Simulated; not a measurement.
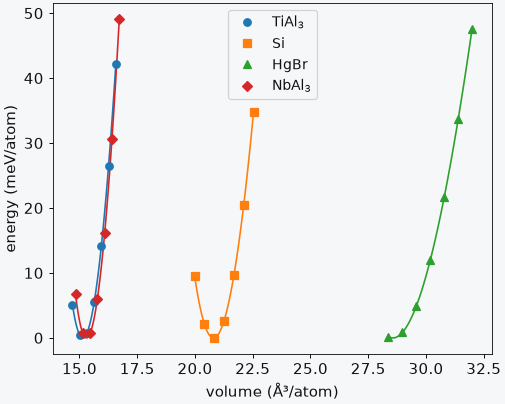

Computed with an electronic-structure code: plane-wave DFT, no spin polarisation; energies at scaled volumes of the given cell, shape and fractions fixed, counted from the fit's minimum, third-order Birch-Murnaghan fit. Level: LDA.

- occupations: Fermi–Dirac
- smearing width: 0.05 eV
- potentials: built-in PAW
- wave cutoff: 420 eV
- density cutoff: 1680 eV

**Figure.** Energy against volume, with one curve for each compound, for HgBr, NbAl₃, Si and TiAl₃ (all in space group I4/mmm (No. 139)).

Settings that differ: TiAl3: k mesh 10×10×10; Si: k mesh 8×8×8; HgBr: k mesh 8×8×8; NbAl3: k mesh 10×10×10.

The fitted equilibrium volumes, smallest first, are TiAl₃ 15.144, NbAl₃ 15.301, Si 20.802, HgBr 28.568 Å³/atom. The fitted bulk moduli, smallest first, are HgBr 47.1, Si 88.9, TiAl₃ 116.8, NbAl₃ 138.8 GPa.

Caveats: spin-orbit coupling left out, heavy elements (HgBr); the atomic fractions, and in a volume scan the shape, are frozen while scaling, which makes layered, chain and framework solids too stiff.

Cost: 4 timed runs behind this (LDA equation of state; inputs of 4 atoms) needed 19 to 53 s of wall time each, on 1 to 2 threads of Arm Neoverse V1 or Intel Xeon at 2.3 GHz. The hosts were shared, so the times are rough. The program was a development build.
